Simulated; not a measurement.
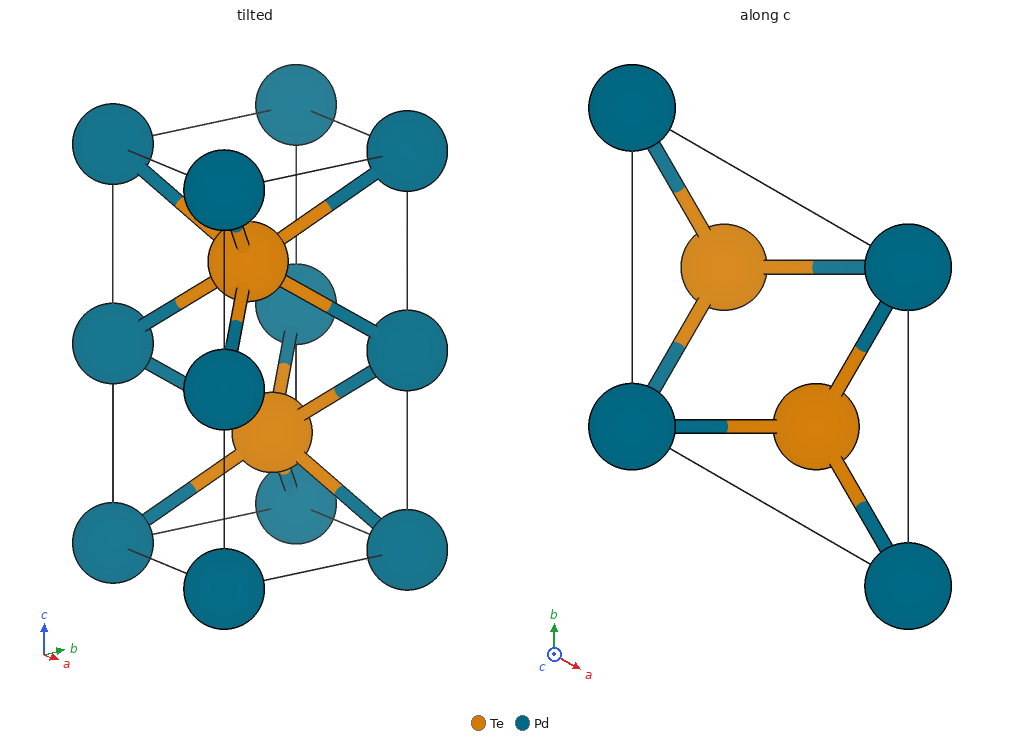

A ball-and-stick picture of a crystal structure, seen slightly off an axis and along the c axis. The wireframe shows the conventional unit cell.

TePd, nickel arsenide (NiAs) type, space group P6_3/mmc (No. 194), a = 4.216 Å, b = 4.216 Å, c = 5.737 Å, α = 90.00°, β = 90.00°, γ = 120.00°. The starting point was a structure as deposited in the Crystallography Open Database. Earlier steps of the study, as a rule a relaxation of our own, may have changed the cell and positions, so they can lie some per cent off the listed ones. It went into a calculation with the program.

This one geometry was computed with an electronic-structure code (DFT, plane waves, PAW) at three levels of theory: PBE with spin-orbit coupling, r2SCAN and PBE.

Q: Which level gives the highest pressure at this volume, and what does that say about its equilibrium volume?

A: Highest: PBE with spin-orbit coupling (0.2 GPa) and PBE (0.0 GPa), which points to the largest equilibrium volume. Lowest, with the smallest volume: r2SCAN (-1.6 GPa). Levels within 0.5 GPa of each other can't be told apart.

Q: How does the band gap change with the level of theory?

A: All levels give a metal.

Q: Collect the results in a table.

A:
| level | cutoff (eV) | k-mesh of the run's cell | gap (eV) | pressure (GPa) |
| --- | --- | --- | --- | --- |
| PBE with spin-orbit coupling | 420 | 12×12×8 | metal | 0.2 |
| r2SCAN | 500 | 12×12×8 | metal | -1.6 |
| PBE | 420 | 12×12×8 | metal | 0.0 |

Gaps are taken on the k-mesh, the band path or extra points of each run.

Wall times with 4 atoms in the input: PBE single point, 71 s; r2SCAN single point, 2.3 min; PBE single point with spin-orbit coupling, 5.2 min. They ran on one thread of Arm Neoverse V1. Launch command: `dft run input.yaml --threads 1 --pin off --max-ram 2560MiB --backend cpu --events-out ev --progress --plain --runs-dir out`. This isn't a like-for-like benchmark. The hosts were shared with other jobs. The program was a development build.
